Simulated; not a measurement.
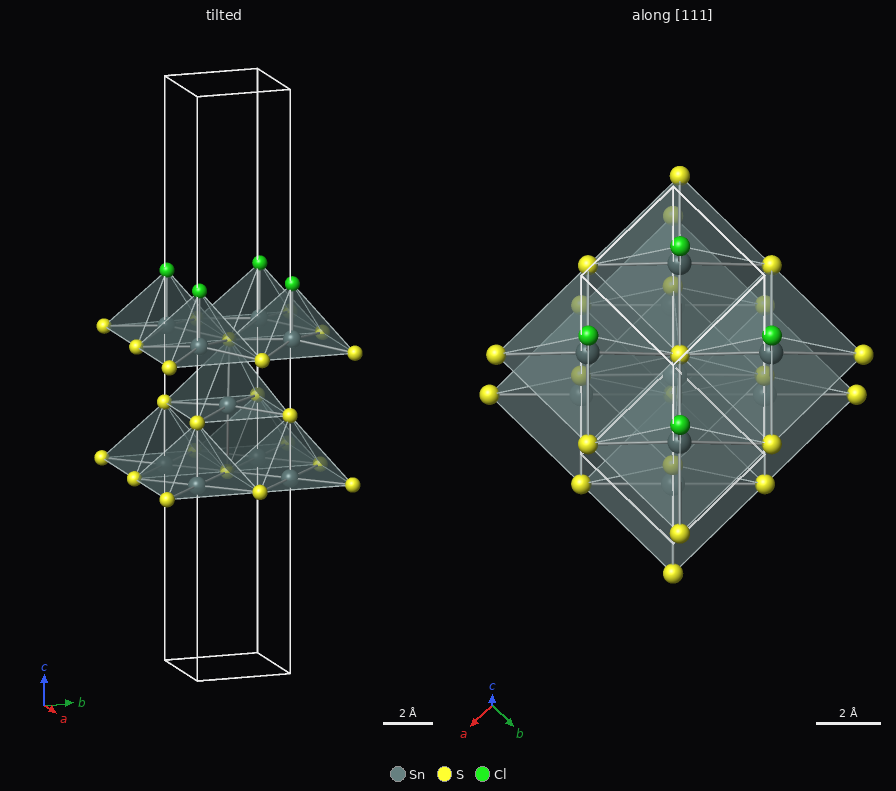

The image is a polyhedral drawing of a crystal, viewed slightly off an axis and along [111]. Thin lines show the simulation cell, with boundary atoms drawn in all their periodic places. Some atoms of the next cells are drawn as well.

What is this?

- Chemical formula Sn3S3Cl.
- Atoms per cell: 7 (3 Sn, 3 S, 1 Cl).
- The numbers of neighbours within bonding distance are Sn 5 to 6 (mean 5.3), S 5 and Cl 1.

The structure was taken from a structure based on an entry of the Crystallography Open Database, from which, or from its relaxed cell, a slab was cut and an adsorbate added. The atoms were relaxed in a fixed cell with the program, DFT PBEsol, scalar-relativistic, plane waves, PAW, but for two held in place.

Run time: the PBEsol relaxation behind this (7 atoms in its input) needed 8.4 min on 2 threads of Arm Neoverse V2, with a peak memory of 1 GiB. The host was shared with other jobs. The program was a development build.
